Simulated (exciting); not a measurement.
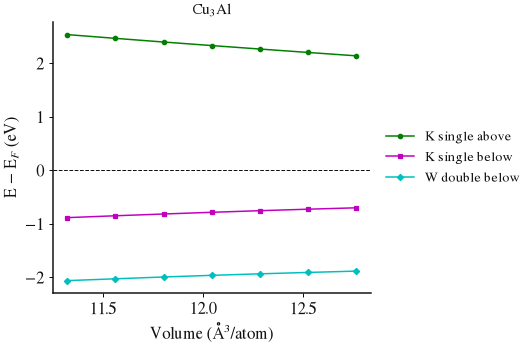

Levels at named k points against volume, from the Fermi level of each run. Each is named by its point, its degeneracy (spin aside) and its side of the Fermi level at the middle volume, where it is the nearest level on that side.

System: Cu3Al, space group Fm-3m (No. 225), 4 atoms in the primitive cell. The cell is scaled at fixed shape and fractional positions; at the middle volume, cubic a = 5.776 Å. Computed with exciting: PBEsol, all-electron LAPW+lo, shipped species files, valence relativity iora*, no spin polarisation, no spin-orbit coupling, 8×8×8 k mesh, Fermi-Dirac smearing of 0.05 eV.

Question: How does each level move against the Fermi level from 11.32 Å³/atom to 12.77 Å³/atom?

Answer: K single above goes from +2.54 to +2.14 eV, K single below goes from −0.88 to −0.70 eV and W double below goes from −2.06 to −1.88 eV.

Question: Does any of these levels cross the Fermi level?

Answer: No: each stays on its side over the whole range; the nearest approach is 0.70 eV.

```csv
volume,K single above (eV),K single below (eV),W double below (eV)
11.32 Å³/atom,2.54,−0.88,−2.06
11.56 Å³/atom,2.47,−0.85,−2.03
11.80 Å³/atom,2.40,−0.82,−1.99
12.04 Å³/atom,2.33,−0.78,−1.96
12.28 Å³/atom,2.27,−0.75,−1.93
12.53 Å³/atom,2.20,−0.73,−1.91
12.77 Å³/atom,2.14,−0.70,−1.88
```

The cell comes from a database of computed structures, and whether it is the stable form of this composition wasn't checked. The Fermi level is that of this mesh and smearing.

Wall-clock times with 4 atoms in the input: PBEsol equation of state (6 runs), 2.9 to 3.7 min each; PBEsol single point, 3.2 min. They ran on one thread of Intel Xeon 6975P-C (Granite Rapids). Launch command: `OMP_NUM_THREADS=1 exciting_smp`. The times give a sense of scale, and aren't a controlled comparison. The hosts were shared with other jobs, which can slow a run.
